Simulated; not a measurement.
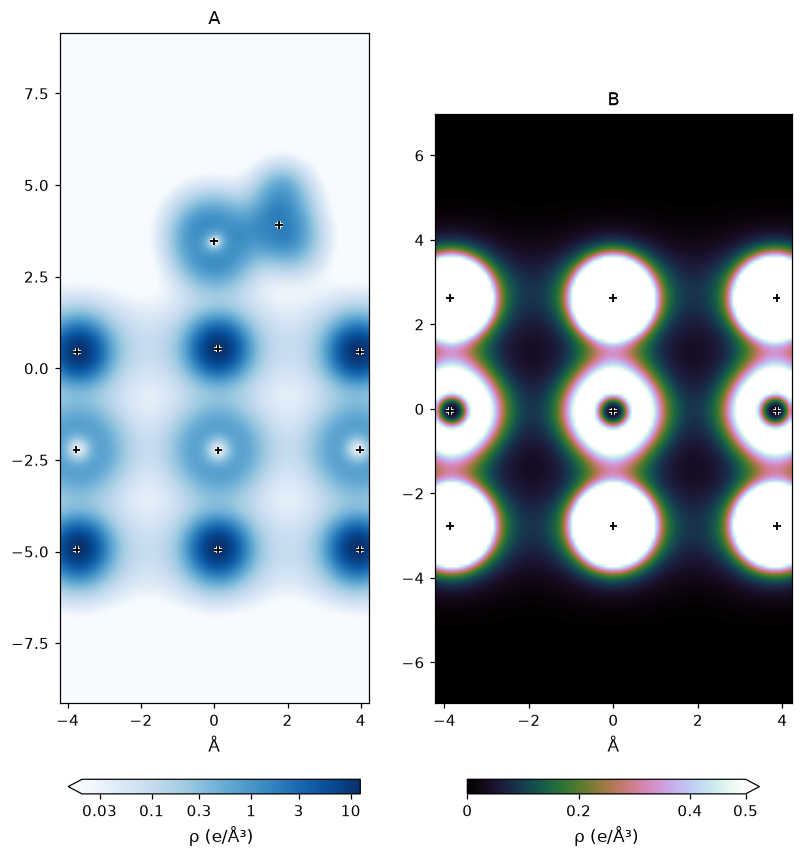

The valence pseudo-density of 2 systems, each on a plane through atoms (crosses mark nuclei in the plane).

Method: DFT PBE+D3(BJ), scalar-relativistic, plane waves, PAW.

System 1: InP (slab), the (100) plane of the calculation cell, a cut from vacuum to vacuum. 

```yaml
crystal:
  lattice:
    - [7.73375, 0.00000, 0.00000]
    - [0.00000, 7.73375, 0.00000]
    - [0.00000, 0.00000, 25.09128]
  atoms:
    - { symbol: In, position: [0.25000, 0.25000, 0.31884] }
    - { symbol: In, position: [0.25000, 0.75000, 0.31884] }
    - { symbol: In, position: [0.75000, 0.25000, 0.31884] }
    - { symbol: In, position: [0.75000, 0.75000, 0.31884] }
    - { symbol: P, position: [0.50000, 0.50000, 0.31884] }
    - { symbol: P, position: [0.50000, 0.00000, 0.31884] }
    - { symbol: P, position: [0.00000, 0.50000, 0.31884] }
    - { symbol: P, position: [0.00000, 0.00000, 0.31884] }
    - { symbol: In, position: [0.50023, 0.49946, 0.42841] }
    - { symbol: In, position: [0.49990, 0.99950, 0.42875] }
    - { symbol: In, position: [0.99974, 0.50053, 0.42882] }
    - { symbol: In, position: [0.99914, 0.99980, 0.42877] }
    - { symbol: P, position: [0.75030, 0.75037, 0.42673] }
    - { symbol: P, position: [0.75033, 0.24937, 0.42773] }
    - { symbol: P, position: [0.24932, 0.75058, 0.42754] }
    - { symbol: P, position: [0.24889, 0.24924, 0.42685] }
    - { symbol: In, position: [0.75002, 0.74905, 0.53730] }
    - { symbol: In, position: [0.75034, 0.24976, 0.53447] }
    - { symbol: In, position: [0.25087, 0.74950, 0.53406] }
    - { symbol: In, position: [0.24987, 0.24931, 0.53377] }
    - { symbol: P, position: [0.99809, 0.00596, 0.53974] }
    - { symbol: P, position: [0.00292, 0.50516, 0.53942] }
    - { symbol: P, position: [0.49690, 0.99490, 0.53926] }
    - { symbol: P, position: [0.50202, 0.49365, 0.53795] }
```

System 2: In$_{12}$P$_{12}$H$_{4}$CS (slab), the (010) plane of the calculation cell, a cut from vacuum to vacuum. 

```yaml
crystal:
  lattice:
    - [7.73375, 0.00000, 0.00000]
    - [0.00000, 7.73375, 0.00000]
    - [0.00000, 0.00000, 25.09128]
  atoms:
    - { symbol: In, position: [0.25000, 0.25000, 0.31884] }
    - { symbol: In, position: [0.25000, 0.75000, 0.31884] }
    - { symbol: In, position: [0.75000, 0.25000, 0.31884] }
    - { symbol: In, position: [0.75000, 0.75000, 0.31884] }
    - { symbol: P, position: [0.50000, 0.50000, 0.31884] }
    - { symbol: P, position: [0.50000, 0.00000, 0.31884] }
    - { symbol: P, position: [0.00000, 0.50000, 0.31884] }
    - { symbol: P, position: [0.00000, 0.00000, 0.31884] }
    - { symbol: In, position: [0.50023, 0.49946, 0.42841] }
    - { symbol: In, position: [0.49990, 0.99950, 0.42875] }
    - { symbol: In, position: [0.99974, 0.50053, 0.42882] }
    - { symbol: In, position: [0.99914, 0.99980, 0.42877] }
    - { symbol: P, position: [0.75030, 0.75037, 0.42673] }
    - { symbol: P, position: [0.75033, 0.24937, 0.42773] }
    - { symbol: P, position: [0.24932, 0.75058, 0.42754] }
    - { symbol: P, position: [0.24889, 0.24924, 0.42685] }
    - { symbol: In, position: [0.75002, 0.74905, 0.53730] }
    - { symbol: In, position: [0.75034, 0.24976, 0.53447] }
    - { symbol: In, position: [0.25087, 0.74950, 0.53406] }
    - { symbol: In, position: [0.24987, 0.24931, 0.53377] }
    - { symbol: P, position: [0.99809, 0.00596, 0.53974] }
    - { symbol: P, position: [0.00292, 0.50516, 0.53942] }
    - { symbol: P, position: [0.49690, 0.99490, 0.53926] }
    - { symbol: P, position: [0.50202, 0.49365, 0.53795] }
    - { symbol: C, position: [0.96323, 0.77432, 0.67184] }
    - { symbol: S, position: [0.73566, 0.76235, 0.65403] }
    - { symbol: H, position: [0.97854, 0.81912, 0.71301] }
    - { symbol: H, position: [0.01390, 0.64255, 0.66769] }
    - { symbol: H, position: [0.03105, 0.85964, 0.64377] }
    - { symbol: H, position: [0.70605, 0.93428, 0.64969] }
```

> Match each panel to its system.

Panel A is system 2, In$_{12}$P$_{12}$H$_{4}$CS: the plane holds In, P, C and S. C–S (1.82 Å): ρ at the midpoint is about 1.2 e/Å³. Panel B is system 1, InP: the plane holds In and P. In–P (2.67 Å): ρ at the midpoint is about 0.34 e/Å³.

Cost: of two timed runs behind this (PBE+D3(BJ) single point; inputs of 24 to 30 atoms), the shorter needed 16 s of wall time and the longer 19 s, on 4 threads of Intel Xeon 6975P-C (Granite Rapids). Launch command: `dft run input.yaml --threads 4 --pin off --max-ram 10240MiB --backend cpu --events-out ev --progress --plain --runs-dir out`. The hosts were shared with other jobs. The program was a development build.
